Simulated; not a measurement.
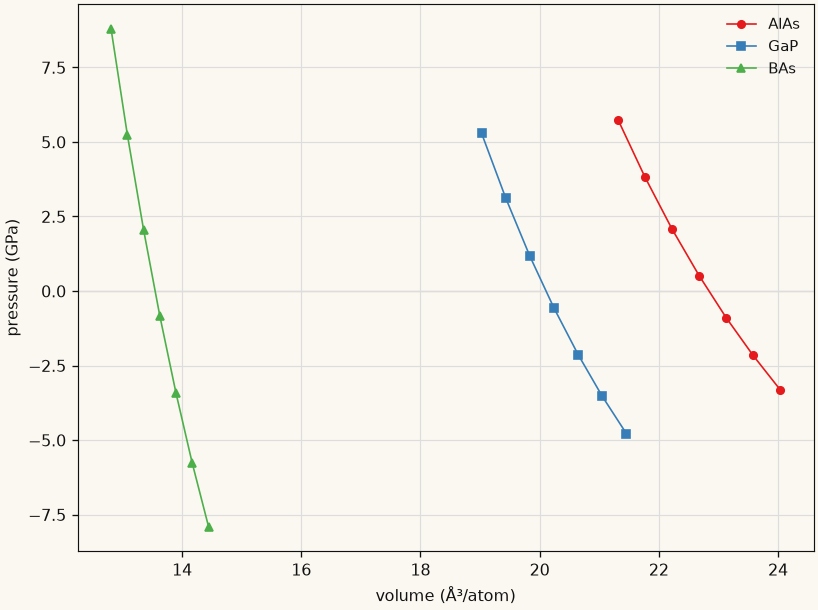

Calculation: all-electron LAPW DFT, no spin polarisation; energies at scaled volumes of the given cell, shape and fractions fixed, counted from the fit's minimum, third-order Birch-Murnaghan fit. Level: PBEsol.

| setting | value |
| --- | --- |
| occupations | Fermi–Dirac |
| smearing width | 0.05 eV |
| potentials | all electron LAPW, scalar relativistic |

**Figure.** Pressure against volume, with one curve for each compound, for AlAs, BAs and GaP (all in space group F-43m (No. 216)).

Settings that differ: AlAs: k mesh 8×8×8; GaP: k mesh 8×8×8; BAs: k mesh 10×10×10.

The fitted equilibrium volumes, smallest first, are BAs 13.545, GaP 20.102, AlAs 22.835 Å³/atom. The fitted bulk moduli, smallest first, are AlAs 72.0, GaP 84.9, BAs 140.3 GPa. For AlAs, the pressure falls from 5.75 GPa at volume 21.31 Å³/atom to −3.31 GPa at 24.04 Å³/atom, and changes sign near 22.84 Å³/atom. For GaP, the pressure falls from 5.29 GPa at volume 19.03 Å³/atom to −4.78 GPa at 21.45 Å³/atom, and changes sign near 20.11 Å³/atom. For BAs, the pressure falls from 8.79 GPa at volume 12.81 Å³/atom to −7.90 GPa at 14.44 Å³/atom, and changes sign near 13.55 Å³/atom.

Time and hardware: 3 timed runs behind this (PBEsol equation of state; inputs of 2 atoms) took 76 s to 1.7 min of wall time each, on one thread of Arm Neoverse V1 or Arm Neoverse V2. The hosts were shared, and the program was a development build.
